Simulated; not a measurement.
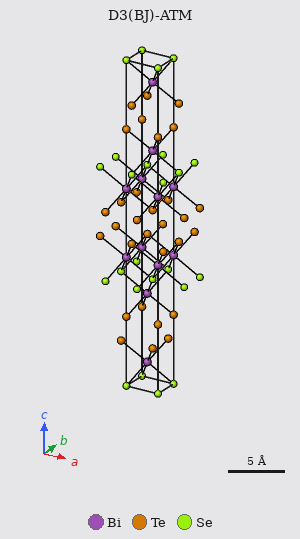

A crystal of Bi$_{2}$Te$_{2}$Se (set up in R-3m), relaxed (cell and atoms) with several dispersion corrections. The picture shows the result with D3(BJ)-ATM. A ball-and-stick model of the conventional cell (3 times the calculation's cell), seen slightly off an axis. Lengths and directions refer to the drawn axes.

Computed with an electronic-structure code: PBE, built-in PAW. (plane-wave cutoff 420 eV; k-point mesh 7 × 7 × 7; occupations fermi-dirac; smearing width 0.05 eV; no spin polarisation; cell and atoms relaxed; force threshold 0.01 eV/Å)

| dispersion correction | volume (Å³/atom) | a (Å) | c (Å) |
| --- | --- | --- | --- |
| D3(BJ)-ATM | 31.931 | 4.304 | 29.856 |
| D4 | 31.641 | 4.297 | 29.685 |
| D3(BJ) | 31.738 | 4.298 | 29.757 |
| none | ? | ? | ? |

Question: One row is withheld. What does the calculation give there?

Answer: With none the volume is the largest of the series, above D3(BJ)-ATM (31.931). The calculation gives 34.767 Å³/atom (a = 4.350 Å, c = 31.820 Å). In order of volume: D4 < D3(BJ) < D3(BJ)-ATM < none; the spread is 9.9 %.

Each member starts from this one structure; whether another phase lies lower wasn't checked.

Run times: 4 timed runs behind this (inputs of 5 atoms) needed 58 to 98 s of wall time each, on 2 threads of Arm Neoverse V1. Among them: PBE cell relaxation, 58 s; PBE+D4 cell relaxation, 71 s; PBE+D3(BJ) cell relaxation, 98 s. Each time covers all that its run computed. The hosts were shared, and the program was a development build.
